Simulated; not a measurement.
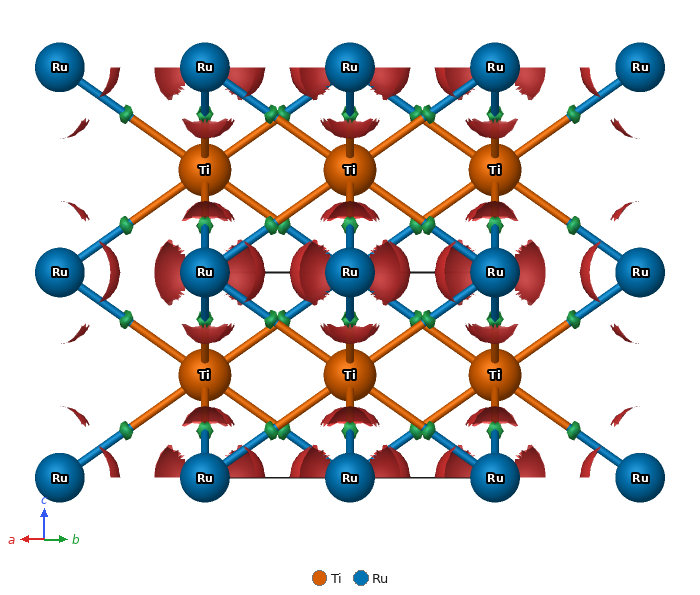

TiRu. Deformation density (self-consistent density less superposed neutral spherical atoms): green surfaces at +0.05 and red ones at −0.05 e/Å³, in the conventional cell, repeated, seen along [110] (the regions close to the nuclei are left out). Cores are masked to 1.0 Å (Ti) and 0.9 Å (Ru).

Space group Pm-3m; the calculation finds a residual pressure of about −10 GPa at this fixed cell.

The calculation used DFT LDA, scalar-relativistic, plane waves, PAW.

Core electrons are frozen (PAW), so the fields are smoothed inside the atomic spheres.

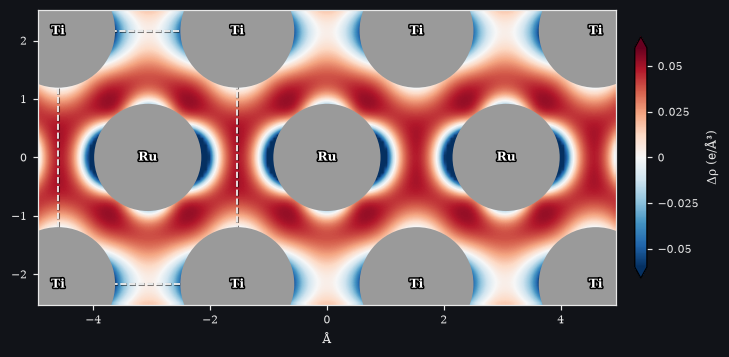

Second picture: a map on the (011̄) plane of the conventional cell, with grey discs over the atomic cores.

> Where does charge go when the atoms form this crystal?

Ru–Ti (2.66 Å): Δρ is +0.05 e/Å³ at the midpoint.
Ti–Ti (3.07 Å): Δρ is about zero at the midpoint.
Ru–Ru (3.07 Å): Δρ is +0.05 e/Å³ at the midpoint.
Over the whole cell, outside the masked cores, the largest gain, 0.05 e/Å³, lies 1.2 Å from a ruthenium nucleus and 1.5 Å from a titanium one, and the largest loss lies at the edge of the masked core of Ru.
In all about 0.30 e an atom is rearranged against the free atoms.
Bader charges: Ti +1.25 and Ru −1.25 e. Among metals such charges hang on how the charge between the atoms is shared out.

> Metal or insulator at this level?

It is metallic at this level of theory.

Run time: 9 s on 1 thread of Intel(R) Xeon(R) 6975P-C (Granite Rapids), with other jobs on the host, peak memory 0.4 GiB.
